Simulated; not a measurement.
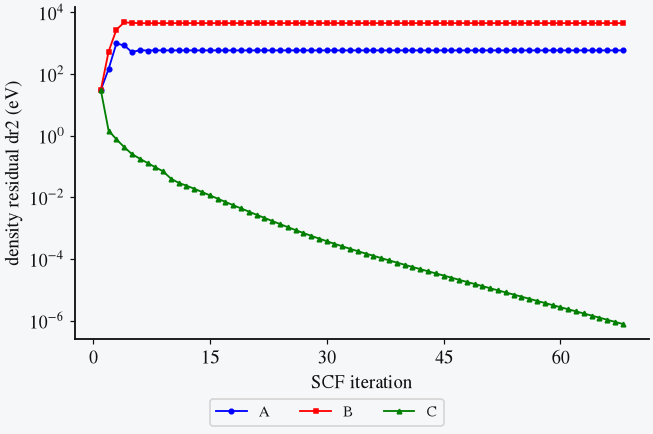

Several SCF runs on one cell, each with SCF settings of its own.
The run: SmS (Fm-3m, 2 atoms in the cell), by DFT, PBE+U, PAW, plane waves, scalar-relativistic; cutoff 420 eV, 6×6×6 k-mesh, Gaussian smearing of 0.02 eV, collinear spins, U = 4.3 eV on Sm f.
Iteration limit: 70, of which the program keeps up to two back for a closing SCF.

A: linear mixing, beta 0.3, no preconditioner
B: linear mixing, beta 0.9, no preconditioner
C: linear mixing, beta 0.1, no preconditioner

Which runs converged, and in how many iterations?

Run A stopped unconverged after 68 (a two-step oscillation of the energy, not drawn). Run B stopped unconverged after 68 (the residual grew by about 2 orders of magnitude and ended in a two-step oscillation of the energy, not drawn). Run C stopped unconverged after 68 (slow but unfinished convergence, held open by the on-site residual, which isn't drawn).

Time and hardware: 3 timed runs behind this (inputs of 2 atoms; all unconverged or failed) lasted 4 to 29 s of wall time each, on 2 threads of Arm Neoverse V2. The hosts were shared, so the times are rough. The program was a development build.
